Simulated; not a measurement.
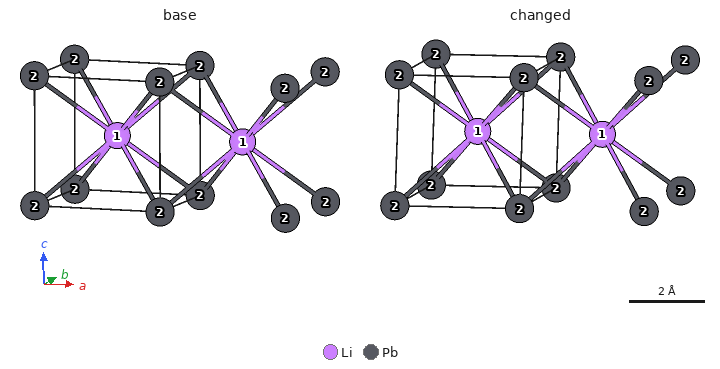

Left: a symmetric starting cell of LiPb. Right: the same structure after one change, at the same scale. Style: ball-and-stick. Shown: the cell of the calculation, reduced to other axes, repeated 2 × 1 × 1 with one cell outlined, slightly off an axis. Lengths and directions refer to the drawn axes.

Computed with DFT PBEsol, scalar-relativistic, plane waves, PAW. (plane-wave cutoff 420 eV; k-point mesh 12 × 12 × 12; occupations gaussian; smearing width 0.1 eV; no spin polarisation)

### Which change leads from the left to the right?

The cell is strained by −5.5 % along [1 1 −1] and +3.5 % across it (volume +1.2 %), the atoms keeping their fractional coordinates. No relaxation follows. The starting cell wasn't computed here and needn't be at equilibrium, so pressure and forces aren't due to the change alone.

### How do the computed properties respond?

Among the bonded contacts that change: Li–Pb 3.094 → 2.924 Å, Li–Pb 3.058 → 3.135 Å. The space group stays R-3m (No. 166). The pressure is −1.0 GPa (not all of it need come from the change, since the unchanged cell can be under pressure at this level too). The principal stresses (compression positive) are 1.0 GPa along [1 1 −1] and −2.0 GPa across it. All forces vanish by symmetry.

The PBEsol single point behind this (2 atoms in its input) took 15 s (wall time) on one thread (processor not recorded). Launch command: `dft run input.yaml --threads 1 --pin off --max-ram 1331MiB --backend cpu --events-out ev --progress --plain --runs-dir out`. The program was a development build.
